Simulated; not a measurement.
## Phonon calculation, with input and output: Al3GaN4

- system: Al3GaN4 (P-43m, 8 atoms in the cell)
- method: DFT LDA, scalar-relativistic, plane waves, PAW, no spin polarisation

The structure derives from a Materials Project entry. It belongs to a series of runs on one base structure; here: zone-centre phonons and field response.

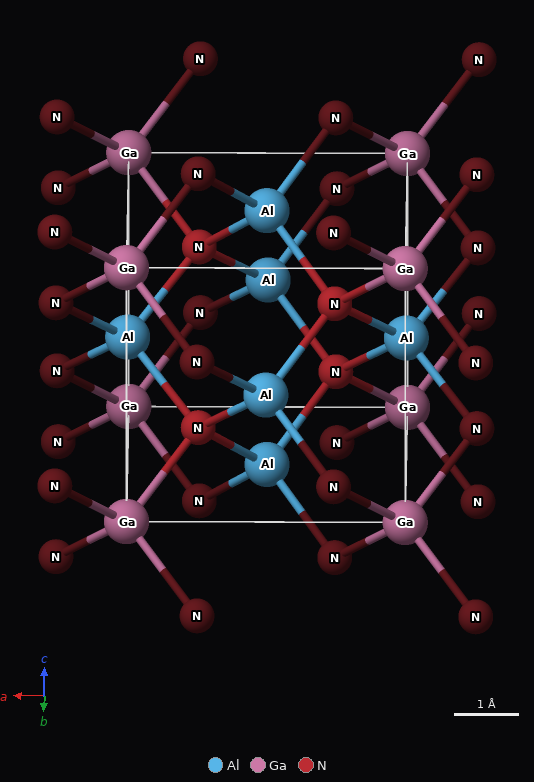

Figure 1. The structure (ball-and-stick view of the cell of the calculation, seen at an oblique angle; neighbours outside the cell are drawn fainter). Near neighbours in the crystal (not all of them lie inside the picture): Al has 4 N at 1.88 Å; Ga has 4 N at 1.93 Å; N has 3 Al at 1.88 Å and 1 Ga at 1.93 Å.

## Key numbers

| quantity | value |
| --- | --- |
| outcome | converged |
| space group (tolerance 0.01 Å) | P-43m (215) |
| electrons treated | 42 |
| free energy | −6751.5170 eV |
| Fermi energy | 7.602 eV |
| gap on the k-point mesh | 3.38 eV |
| ε∞ (xx, yy, zz) | 4.80, 4.80, 4.80 |
| Born charges (mean of the diagonal) | all 3 Al atoms (2.57 e); all 4 N atoms (−2.55 e); Ga4 (2.50 e) |
| hardware | 2 threads of Intel Xeon @ 2.70GHz, 189 GiB of memory available, shared host |
| wall time | 92 s (CPU time 2.9 min) |
| peak memory | 1.4 GiB |

## Input file
```yaml
crystal:
  lattice:
    - [4.3701992198, 0.0, 0.0]
    - [0.0, 4.3701992198, 0.0]
    - [0.0, 0.0, 4.3701992198]
  atoms:
    - { symbol: Al, position: [0.5, 0.5, 0.0] }
    - { symbol: Al, position: [0.5, 0.0, 0.5] }
    - { symbol: Al, position: [0.0, 0.5, 0.5] }
    - { symbol: Ga, position: [0.0, 0.0, 0.0] }
    - { symbol: "N", position: [0.7448926836, 0.7448926836, 0.2551073164] }
    - { symbol: "N", position: [0.7448926836, 0.2551073164, 0.7448926836] }
    - { symbol: "N", position: [0.2551073164, 0.7448926836, 0.7448926836] }
    - { symbol: "N", position: [0.2551073164, 0.2551073164, 0.2551073164] }
basis:
  ecutwfc: 420
kpoints:
  mp_grid: { grid: [6, 6, 6] }
hamiltonian:
  xc: lda
scf:
  occupations: { method: fixed }
output:
  eigenvalues: true
phonons:
  method: dfpt
  dielectric: true
  rigid_motions: translations
  eigenvectors: true
```

Run as:
```bash
dft run input.yaml --threads 2 --pin off --max-ram 7168MiB --backend cpu --events-out ev --progress --plain --runs-dir out
```

## The program's output
```
Engine: dft, x86_64-unknown-linux-gnu
Pseudopotentials: kind: paw
Pseudopotential: Al, paw, valence charge 3, recommended cutoff 420 eV (normal), Al.paw
Pseudopotential: Ga, paw, valence charge 13, recommended cutoff 420 eV (normal), Ga.paw
Pseudopotential: N, paw, valence charge 5, recommended cutoff 420 eV (normal), N.paw
Functional definition: SPW92
  exchange = slater_x
  correlation = pw_c
Crystal: 8 atoms, lattice volume = 83.465 Å³
Basis set: ecut = 420 eV, 1647 PW (Γ), exchange–correlation on 60×60×60 points (8 copies of the dense FFT grid, shifted against one another)
Bands: 29, of which v1, the nominal top of the filled ones, is band 21 counted from 1 (20 counted from 0)
Symmetry: 24 space group operations
k-points: 112 of 216 (irreducible under 1 space group operation, time reversal used)
Non-local potential: Al, projectors of the file, l = 0: 2, l = 1: 2, l = 2: 1
Non-local potential: Ga, projectors of the file, l = 0: 2, l = 1: 2, l = 2: 3, l = 3: 1
Non-local potential: N, projectors of the file, l = 0: 2, l = 1: 2, l = 2: 1
PAW form: soft (Blöchl's): semilocal exchange-correlation on the pseudo side does not see the compensation charge
PAW frozen core: Al, regenerated for the run's functional, and the local potential with it (the file was generated under x = pbe(κ = 0.804, μ = 0.2195149727645171), c = pbe(β = 0.06672455060314922))
PAW frozen core: Ga, regenerated for the run's functional, and the local potential with it (the file was generated under x = pbe(κ = 0.804, μ = 0.2195149727645171), c = pbe(β = 0.06672455060314922))
PAW frozen core: N, regenerated for the run's functional, and the local potential with it (the file was generated under x = pbe(κ = 0.804, μ = 0.2195149727645171), c = pbe(β = 0.06672455060314922))
PAW one-centre angular grid: Al, 110 points (default); XC on 64 Gauss nodes
PAW one-centre angular grid: Ga, 590 points (default); XC on 64 Gauss nodes
PAW one-centre angular grid: N, 110 points (default); XC on 64 Gauss nodes
Initial density: superposition of atomic densities (neutral atoms: chi_scale 0, normalization atom), corrected by the library's trained network
Initial wavefunctions: pseudopotential atomic-orbital guess
Functional: x = slater, c = lda
SCF iter   1: F=—  HF=-6751.545090 eV  |F-HF|=—  |Δ(HF+E_count)|=         —  Δρ=1.02e-2  dr2=9.07e-2  ethr=1.77e-3  ⟨swp⟩=4.3  Hψ=12880  notcnv=0  defer=499
preconditioner: auto → Resta (q_TF=auto, 2.433 Å⁻¹)  ε∞=4.2  [insulator: Δε(μ)=3.241 eV  Ē_g=14.802 eV  n_scr=18 (ndim 8)  ℏωp=26.3 eV  f_vac=0.000  ε∞_Penn≈4.2]
SCF iter   2: F=—  HF=-6751.518881 eV  |F-HF|=—  |Δ(HF+E_count)|=   2.62e-2  Δρ=3.28e-3  dr2=4.65e-3  ethr=2.16e-4  ⟨swp⟩=2.8  Hψ=6206  notcnv=0  defer=635
SCF iter   3: F=—  HF=-6751.517399 eV  |F-HF|=—  |Δ(HF+E_count)|=   1.48e-3  Δρ=1.43e-3  dr2=9.26e-4  ethr=1.11e-5  ⟨swp⟩=2.0  Hψ=3301  notcnv=0  defer=653
SCF iter   4: F=—  HF=-6751.517047 eV  |F-HF|=—  |Δ(HF+E_count)|=   3.52e-4  Δρ=1.15e-4  dr2=5.40e-6  ethr=2.20e-6  ⟨swp⟩=2.6  Hψ=4610  notcnv=0  defer=589
SCF iter   5: F=—  HF=-6751.517047 eV  |F-HF|=—  |Δ(HF+E_count)|=   2.39e-8  Δρ=4.39e-5  dr2=8.42e-7  ethr=1.29e-8  ⟨swp⟩=2.5  Hψ=4883  notcnv=0  defer=430
SCF iter   6: F=—  HF=-6751.517044 eV  |F-HF|=—  |Δ(HF+E_count)|=   2.78e-6  Δρ=1.05e-5  dr2=5.37e-8  ethr=2.00e-9  ⟨swp⟩=2.0  Hψ=5171  notcnv=0  defer=418
SCF iter   7: F=—  HF=-6751.517044 eV  |F-HF|=—  |Δ(HF+E_count)|=   8.74e-9  Δρ=2.37e-6  dr2=2.72e-9  ethr=1.28e-10  ⟨swp⟩=3.0  Hψ=5144  notcnv=0  defer=418
SCF iter   8: F=-6751.517044 eV  HF=-6751.517044 eV  |F-HF|=1.73e-11  |Δ(HF+E_count)|=  2.69e-10  Δρ=2.58e-7  dr2=3.70e-11  ethr=1.00e-12  ⟨swp⟩=11.6  Hψ=21127  notcnv=0
SCF 1 converged in 8 iterations: F = -6751.517044 eV  dr2 = 3.70e-11
  greatest PAW one-centre occupation: 0.996 electrons in one spin orbital (limit 2), on the Ga atom at site 3 (counted from 0), in its partial waves of l = 2
DFPT response loops at Γ: preconditioner auto → none (the input reference at scf.mixing.eps_inf says where Resta's filter doesn't serve); β = 0.50; Broyden in place of MSR1
── the response to a field inside a basis, on 6×6×6 k-points: an SCF that follows is theirs, and a resumed run solves both again ──
Bands: 22, of which v1, the nominal top of the filled ones, is band 21 counted from 1 (20 counted from 0)
k-points: 10 of 216 (time reversal used)
Initial density: handed on by an earlier stage of this run
Initial wavefunctions: pseudopotential atomic-orbital guess (no wavefunctions were taken with the density)
Eigensolver: Dense (10 Hₖ)
SCF iter   1: F=—  HF=-6751.500234 eV  |F-HF|=—  |Δ(HF+E_count)|=         —  Δρ=3.99e-4  dr2=2.85e-5  ethr=1.00e-1
preconditioner: auto → Resta (q_TF=auto, 2.433 Å⁻¹)  ε∞=5.2  [insulator: Δε(μ)=3.777 eV  Ē_g=12.813 eV  n_scr=18 (ndim 8)  ℏωp=26.3 eV  f_vac=0.000  ε∞_Penn≈5.2]
SCF iter   2: F=—  HF=-6751.500230 eV  |F-HF|=—  |Δ(HF+E_count)|=   4.36e-6  Δρ=2.03e-4  dr2=9.25e-6  ethr=6.80e-8
SCF iter   3: F=—  HF=-6751.500229 eV  |F-HF|=—  |Δ(HF+E_count)|=   1.05e-6  Δρ=4.17e-5  dr2=4.46e-7  ethr=2.20e-8
SCF iter   4: F=-6751.500228 eV  HF=-6751.500228 eV  |F-HF|=5.32e-8  |Δ(HF+E_count)|=   5.10e-7  Δρ=7.63e-6  dr2=3.49e-8  ethr=1.06e-9
SCF 1 converged in 4 iterations: F = -6751.500228 eV  dr2 = 3.49e-8
DFPT response loops at Γ: mixed as the last ones told, above
SCF converged after 8 iterations
Free energy (F): -6751.517044 eV
Harris-Foulkes:  -6751.517044 eV  (|F-HF|=1.73e-11)
Internal energy: -6751.517044 eV  (E = F + TS)
E sigma→0 (E₀):  -6751.517044 eV
Fermi energy:    7.601612 eV
--- Per-component energies (eV) ---
  E_band       = 23.921065
  E_kinetic    = 726.642319
  E_local      = -3055.864737  (includes V_loc(G=0)·N_el)
  E_nonlocal   = 650.763916
  E_hartree    = 1337.781157
  E_xc         = -430.511078
  E_vxc        = -458.068277  (∫ρ·V_xc dr)
  E_paw        = -3721.353646  (= ΣΔE_a)
  E_vpaw       = -515.114572  (= ΣTr[D̂ρ^β])
  E_aug_tail   = 0.000145  (compensation charges beyond the density's cutoff)
  E_ewald      = -2261.190926
  E_core_change = 2.215806  (= ΣΔE_core)
  E_smearing   = -0.000000  (= −TS)
  E_closure    = -0.000000  (closes the sum)
  Σ components = -6751.517044   (vs F -6751.517044, Δ=0.00e0)
--- Band table (eV; the first three rows and the last of 112) ---
  k-point 0: bands = ["-7.5837", "-5.8914", "-5.8914", "-5.8914", "-5.1889", "-5.1889", "-4.0087", "-4.0087", "-4.0087", "1.7004", "2.6548", "2.6548", "5.5503", "5.5503", "5.5503", "5.5898", "5.5898", "5.5898", "7.6015", "7.6015", "7.6015", "10.9824", "10.9824", "10.9824", "11.3168", "14.6038", "16.2412", "16.2412", "19.5592"]
  k-point 1: bands = ["-7.4514", "-5.9338", "-5.8994", "-5.8994", "-5.1874", "-5.1837", "-4.2625", "-3.9797", "-3.9797", "1.9361", "2.7888", "2.9038", "5.2109", "5.2808", "5.2808", "5.3250", "5.6863", "5.6863", "7.0136", "7.4524", "7.4524", "11.3235", "11.5864", "11.5864", "11.9903", "15.0114", "16.5276", "16.6959", "19.0853"]
  k-point 2: bands = ["-7.0823", "-6.1169", "-5.9149", "-5.9149", "-5.1844", "-5.1686", "-4.7453", "-3.9211", "-3.9211", "2.4716", "3.1632", "3.5836", "4.4659", "4.7082", "4.8087", "4.8087", "5.8874", "6.0031", "6.0031", "7.0481", "7.0481", "12.3193", "12.9067", "12.9067", "13.0762", "15.8067", "17.2820", "17.8062", "18.2466"]
  k-point 111: bands = ["-6.2132", "-6.2132", "-6.2132", "-5.5336", "-5.1481", "-5.1481", "-4.3174", "-4.3174", "-4.3174", "0.8342", "1.4955", "1.4955", "1.4955", "6.8634", "6.8634", "6.8634", "7.0045", "7.0045", "7.2116", "7.2116", "7.2116", "13.2491", "14.7181", "14.7181", "14.7181", "17.0917", "17.3435", "17.3435", "17.3435"]
--- Phonons (Γ-DFPT): 4 representative perturbations + reference, on 112 of 216 k-points (Σ response iterations 12) ---
  k mesh reduced under 1 symmetry operation, with k and −k counted as one. Each operation leaves every solved perturbation unchanged. A smaller set is not considered because the run solves the response to a homogeneous field
  ASR residual: 1.008e-4 → 0.000e0 eV/Å²; symmetrization residual: 5.608e-6 eV/Å²
  ASR residual per site (eV/Å²): 3.26e-5 3.26e-5 3.26e-5 1.01e-4 8.67e-5 8.67e-5 8.67e-5 8.67e-5
  Γ frequencies (cm⁻¹): 0.00 0.00 0.00 248.40 248.40 248.40 334.70 334.70 334.70 528.38 528.38 528.38 622.89 622.89 622.89 671.37 671.37 671.37 673.60 673.60 673.60 701.91 716.81 716.81
  ε∞ (high-frequency dielectric tensor):
        4.803083    -0.000000     0.000000
       -0.000000     4.803083    -0.000000
        0.000000    -0.000000     4.803083
  ε⁰ (static dielectric tensor: ions relaxed, cell fixed):
        8.715406     0.000000     0.000000
        0.000000     8.715406    -0.000000
        0.000000    -0.000000     8.715406
  ε⁰ − ε∞ (ionic part):
        3.912323     0.000000     0.000000
        0.000000     3.912323    -0.000000
        0.000000    -0.000000     3.912323
  softest optical mode at Γ: 248.40 cm⁻¹; the repairs (sum rule, projections) moved no ω² at Γ by more than (2.09 cm⁻¹)²
  Born effective charges Z* (e; rows j = field, columns β = displacement):
    site 0:
         2.64205    0.00000    0.00000
        -0.00000    2.64205   -0.00000
         0.00000   -0.00000    2.42493
    site 1:
         2.64205    0.00000    0.00000
         0.00000    2.42493   -0.00000
         0.00000   -0.00000    2.64205
    site 2:
         2.42493    0.00000    0.00000
         0.00000    2.64205   -0.00000
         0.00000   -0.00000    2.64205
    site 3:
         2.49811    0.00000    0.00000
        -0.00000    2.49811   -0.00000
        -0.00000   -0.00000    2.49811
    site 4:
        -2.55179   -0.06213    0.06213
        -0.06213   -2.55179    0.06213
         0.06213    0.06213   -2.55179
    site 5:
        -2.55179    0.06213   -0.06213
         0.06213   -2.55179    0.06213
        -0.06213    0.06213   -2.55179
    site 6:
        -2.55179    0.06213    0.06213
         0.06213   -2.55179   -0.06213
         0.06213   -0.06213   -2.55179
    site 7:
        -2.55179   -0.06213   -0.06213
        -0.06213   -2.55179   -0.06213
        -0.06213   -0.06213   -2.55179
  Z* charge neutrality: 1.499e-3 e pre-enforcement
  solved inside a basis spanned on kpoints, on 6×6×6 k-points, its susceptibility summed on 10×10×10: ε∞ is read to err by 1.5e-2, Z* by 1.4e-2 e (field_mesh: kpoints solves on kpoints); Z* is corrected for what the basis lacks
  optical modes at Γ without the LO–TO term, one row a degenerate level:
      ω (cm⁻¹)  modes    IR ((D/Å)²/amu)
        248.40      3             0.5318
        334.70      3             0.0000
        528.38      3             8.2669
        622.89      3            82.0756
        671.37      3             0.0000
        673.60      3            95.0716
        701.91      1             0.0000
        716.81      2             0.0000
  optical modes at Γ + LO–TO along q̂ = [1.0000, 0.0000, 0.0000]:
      ω (cm⁻¹)  modes    IR ((D/Å)²/amu)
        248.40      2             0.3545
        249.38      1             0.0468
        334.70      3             0.0000
        528.38      2             5.5113
        532.47      1             0.2354
        622.89      2            54.7170
        644.57      1             0.6090
        671.37      3             0.0000
        673.60      2            63.3810
        701.91      1             0.0000
        716.81      2             0.0000
        866.71      1            61.0907
  optical modes at Γ + LO–TO along q̂ = [0.0000, 1.0000, 0.0000]:
      ω (cm⁻¹)  modes    IR ((D/Å)²/amu)
        248.40      2             0.3545
        249.38      1             0.0468
        334.70      3             0.0000
        528.38      2             5.5113
        532.47      1             0.2354
        622.89      2            54.7170
        644.57      1             0.6090
        671.37      3             0.0000
        673.60      2            63.3810
        701.91      1             0.0000
        716.81      2             0.0000
        866.71      1            61.0907
  optical modes at Γ + LO–TO along q̂ = [0.0000, 0.0000, 1.0000]:
      ω (cm⁻¹)  modes    IR ((D/Å)²/amu)
        248.40      2             0.3545
        249.38      1             0.0468
        334.70      3             0.0000
        528.38      2             5.5113
        532.47      1             0.2354
        622.89      2            54.7170
        644.57      1             0.6090
        671.37      3             0.0000
        673.60      2            63.3810
        701.91      1             0.0000
        716.81      2             0.0000
        866.71      1            61.0907
```

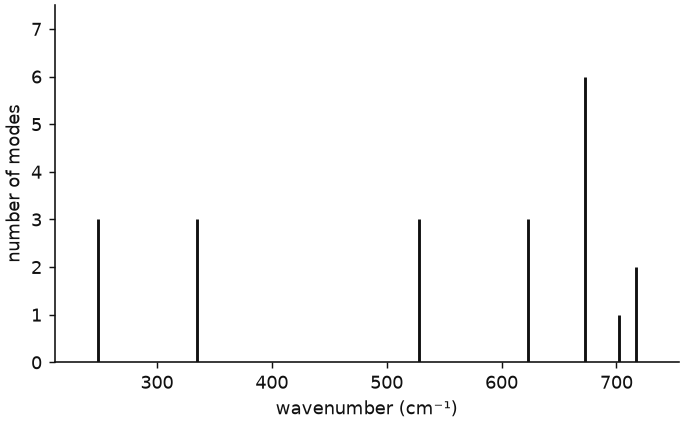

Figure 2. Optical phonons at the zone centre (no LO–TO term); neighbouring modes closer than 3 cm⁻¹ are counted in one stick. 21 modes from 248 to 717 cm⁻¹, none imaginary.

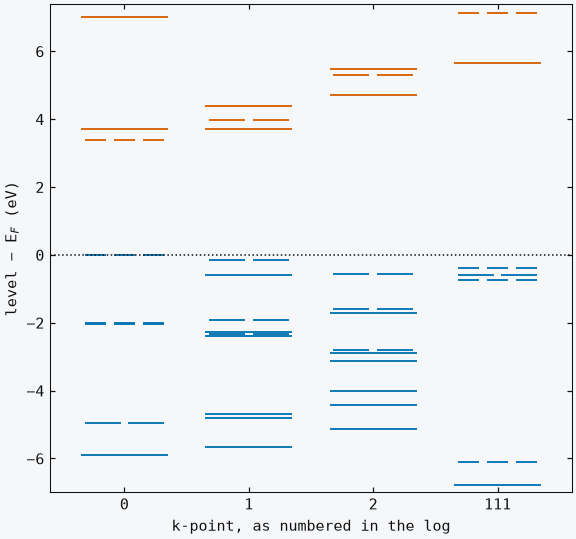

Figure 3. Kohn–Sham levels near the Fermi level (dotted) at the few k-points that the log prints; levels within 0.02 eV of each other stand side by side. Among these points the highest filled and lowest empty levels are 3.38 eV apart, which is the gap on the mesh.
